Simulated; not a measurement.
# A series of single points on Fe

System: Fe (P6₃/mmc, 2 atoms in the cell).
Method: Kohn-Sham DFT of a periodic cell, LDA, built-in PAW, spin-polarised.

The 7 runs differ only in the geometry, by an even scaling of the cell at fixed fractional positions. The structure derives from a Materials Project entry.

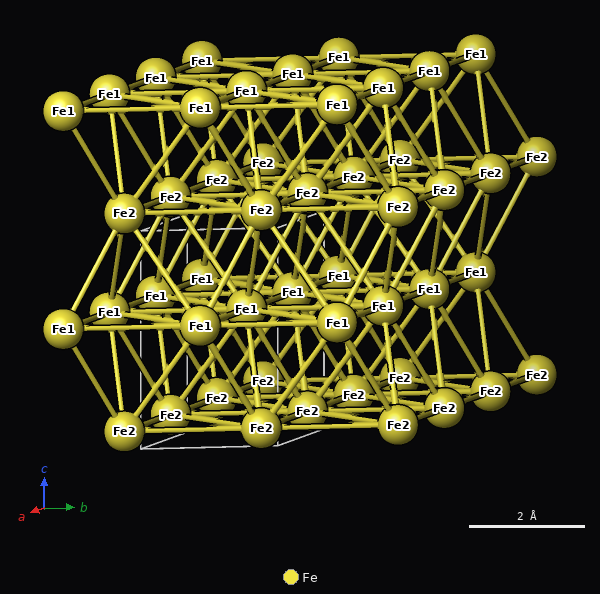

Figure 1. The structure of run 4 (ball-and-stick view of the cell of the calculation, repeated 4 × 3 × 2, seen slightly off an axis; atoms are numbered from 1 in the order of the input).

### Input of run 4
```yaml
crystal:
  lattice:
    - [2.4341575853, 0.0, 0.0]
    - [-1.2170787927, 2.1080423057, 0.0]
    - [0.0, 0.0, 3.84193447]
  atoms:
    - { symbol: Fe, position: [0.6666666667, 0.3333333333, 0.75], spin: 3.0 }
    - { symbol: Fe, position: [0.3333333333, 0.6666666667, 0.25], spin: 3.0 }
hamiltonian:
  xc: lda
  pseudopotentials: { kind: paw }
magnetization:
  spin_polarized: true
kpoints:
  mp_grid: { grid: [12, 12, 7] }
scf:
  occupations: { method: fermi_dirac, width: 0.05 }
output:
  forces: true
  stress: true
  eigenvalues: true
```

Command:
```bash
dft run input.yaml --threads 2 --pin off --max-ram 5632MiB --backend cpu --events-out ev --progress --plain --runs-dir out
```

Lattice vectors (Å) and fractional positions of run 4:
```
   2.434158    0.000000    0.000000
  -1.217079    2.108042    0.000000
   0.000000    0.000000    3.841934
Fe  0.666667  0.333333  0.750000
Fe  0.333333  0.666667  0.250000
```

Run 2 differs from it as follows:
```diff
-    - [2.4341575853, 0.0, 0.0]
-    - [-1.2170787927, 2.1080423057, 0.0]
-    - [0.0, 0.0, 3.84193447]
+    - [2.4012595311, 0.0, 0.0]
+    - [-1.2006297656, 2.079551755, 0.0]
+    - [0.0, 0.0, 3.7900100715]
```

### Results, with one run withheld

```tsv
run	volume per atom (Å³)	free energy per atom, from the lowest run given (meV)	pressure (GPa)
1	9.266	7.83	11.04
2	9.463	?	?
3	9.660	0.00	−4.11
4	9.857	9.06	−10.48
5	10.054	25.53	−16.16
6	10.251	48.58	−21.21
7	10.448	77.48	−25.70
```

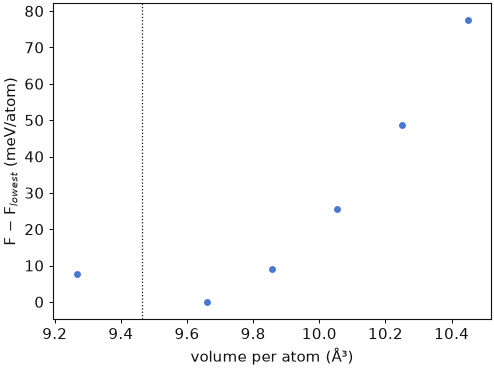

Figure 2. Free energy per atom of the runs given; the dotted line marks run 2.

Fit the runs given and predict run 2.

A cubic polynomial in V^(−2/3) (the Birch–Murnaghan form), fitted to the 6 runs given, misses them by under 0.01 meV per atom. With x = V^(−2/3) − 0.21675 Å⁻², it reads F = 12.781 − 5172 x + 4.6378e+05 x² + 7.0843e+05 x³ (meV per atom). At run 2 it gives −0.76 meV per atom, and the run itself gives −0.74. The slope of the fit gives a pressure −dF/dV of 3.04 GPa there, and the run prints 3.03 GPa. The fit has its minimum at 9.544 Å³ per atom, where V d²F/dV² gives 350 GPa. Cell shape and fractional positions are held, so this is the stiffness under even scaling; the relaxed bulk modulus wasn't computed.

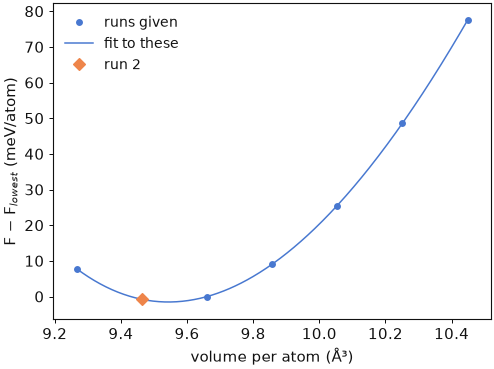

Figure 3. The fit and the withheld run.

### Output, shortened to warnings, some set-up lines, iterations and results (run 2)
```
WARN: the starting moments were not kept: the SCF closed with an absolute magnetisation of 2.9e-7 μB, where they sum to 6 μB in size (2 sites). That is at most 0.1 of that sum. Measured as dr2_m measures the in/out step, that magnetisation stands 1.7e-14 eV from none, at or under the dr2_threshold of 1.0e-7 eV: it is no larger than a step whose dr2_m would equal this threshold. The system may …
Basis set: ecut = 420 eV, 379 PW (Γ)
Symmetry: 24 space group operations
k-points: 76 of 1008
Initial density: superposition of atomic densities (chi_scale 0.1, normalization cell)
[...]
SCF iter   1: F=—  HF=-8843.733789 eV  |F-HF|=—  |Δ(HF+E_count)|=         —  Δρ=4.55e-1 (↑4.55e-1 ↓2.41e-1)  dr2=6.73e0  dr2_m=2.05e1  M=0.335 μB ∫|m|=0.358 μB  β_m=0.30  …
SCF iter   2: F=—  HF=-8839.808565 eV  |F-HF|=—  |Δ(HF+E_count)|=    3.93e0  Δρ=2.76e-1 (↑2.76e-1 ↓2.05e-1)  dr2=8.42e-1  dr2_m=9.97e0  M=0.369 μB ∫|m|=0.377 μB  β_m=0.57  …
SCF iter   3: F=—  HF=-8841.256432 eV  |F-HF|=—  |Δ(HF+E_count)|=    1.45e0  Δρ=1.38e-1 (↑1.38e-1 ↓3.84e-2)  dr2=3.11e0  dr2_m=5.75e-1  M=0.080 μB ∫|m|=0.089 μB  β_m=0.49  …
SCF iter   4: F=—  HF=-8840.133177 eV  |F-HF|=—  |Δ(HF+E_count)|=    1.12e0  Δρ=2.00e-2 (↑4.25e-3 ↓2.00e-2)  dr2=5.54e-2  dr2_m=1.27e-2  M=0.042 μB ∫|m|=0.052 μB  β_m=0.74  …
SCF iter   5: F=—  HF=-8840.216099 eV  |F-HF|=—  |Δ(HF+E_count)|=   8.29e-2  Δρ=1.09e-2 (↑8.83e-3 ↓1.09e-2)  dr2=4.39e-2  dr2_m=2.19e-4  M=0.007 μB ∫|m|=0.013 μB  β_m=0.87  …
SCF iter   6: F=—  HF=-8840.212981 eV  |F-HF|=—  |Δ(HF+E_count)|=   3.12e-3  Δρ=7.25e-4 (↑5.25e-4 ↓7.25e-4)  dr2=1.87e-4  dr2_m=2.27e-6  M=-0.001 μB ∫|m|=0.001 μB  β_m=0.80  …
SCF iter   7: F=—  HF=-8840.213062 eV  |F-HF|=—  |Δ(HF+E_count)|=   8.08e-5  Δρ=1.11e-4 (↑1.11e-4 ↓1.08e-4)  dr2=2.55e-6  dr2_m=1.17e-7  M=-0.000 μB ∫|m|=0.000 μB  β_m=0.90  …
SCF iter   8: F=—  HF=-8840.213062 eV  |F-HF|=—  |Δ(HF+E_count)|=   4.76e-7  Δρ=2.39e-5 (↑1.39e-5 ↓2.39e-5)  dr2=1.18e-7  dr2_m=6.59e-9  M=0.000 μB ∫|m|=0.000 μB  β_m=0.88  …
SCF iter   9: F=—  HF=-8840.213062 eV  |F-HF|=—  |Δ(HF+E_count)|=   2.88e-9  Δρ=6.82e-6 (↑2.74e-6 ↓6.82e-6)  dr2=5.63e-9  dr2_m=1.09e-9  M=0.000 μB ∫|m|=0.000 μB  β_m=0.85  …
SCF iter  10: F=—  HF=-8840.213062 eV  |F-HF|=—  |Δ(HF+E_count)|=   1.00e-9  Δρ=1.18e-6 (↑6.75e-7 ↓1.18e-6)  dr2=9.26e-11  dr2_m=5.64e-11  M=0.000 μB ∫|m|=0.000 μB  β_m=0.92  …
SCF iter  11: F=-8840.213062 eV  HF=-8840.213062 eV  |F-HF|=5.46e-12  |Δ(HF+E_count)|=  3.46e-11  Δρ=2.25e-7 (↑2.19e-7 ↓2.25e-7)  dr2=8.10e-12  dr2_m=2.05e-13  M=-0.000 μB …
SCF 1 converged in 11 iterations: F = -8840.213062 eV  dr2 = 8.10e-12
WARN: the starting moments were not kept: the SCF closed with an absolute magnetisation of 2.9e-7 μB, where they sum to 6 μB in size (2 sites). That is at most 0.1 of that sum. Measured as dr2_m measures the in/out step, that magnetisation stands 1.7e-14 eV from none, at or under the dr2_threshold …
SCF converged after 11 iterations
Magnetization: -0.0000 μB (16.0000 up, 16.0000 down)
Absolute magnetization: 0.0000 μB (∫|ρ↑−ρ↓|, with the PAW one-centre terms)
Spin contamination: 0.0000 ħ² per cell (⟨S²⟩ above its minimum at these occupations)
Per-site moments (μB) at R_I (Å): [(-1.0343969071591325e-9, 0.9685461230608216), (-1.0343970645520057e-9, 0.9685461230608216)]
Free energy (F): -8840.213062 eV
Harris-Foulkes:  -8840.213062 eV  (|F-HF|=5.46e-12)
Internal energy: -8840.194992 eV  (E = F + TS)
E sigma→0 (E₀):  -8840.204027 eV
Entropy (-TS):   -0.018069 eV (-9.035 meV/atom)
Fermi energy:    22.652942 eV
--- Per-component energies (eV) ---
  E_band       = -301.709836
  E_kinetic    = 717.327762
  E_local      = -3674.460952  (includes V_loc(G=0)·N_el)
  E_nonlocal   = 433.844978
  E_hartree    = 1560.857879
  E_xc         = -239.844966
  E_vxc        = -310.496017  (∫ρ·V_xc dr)
  E_paw        = -2606.037375  (= ΣΔE_a)
  E_vpaw       = -589.643251  (= ΣTr[D̂ρ^β])
[...]
```

Warnings of the run: starting moments were lost or changed.

Time and hardware: 7 timed runs behind this (LDA single point; inputs of 2 atoms) took 3.7 to 4.4 s of wall time each (median 3.9 s), on 2 threads of Arm Neoverse V1. The hosts were shared, so the times are rough. The program was a development build.
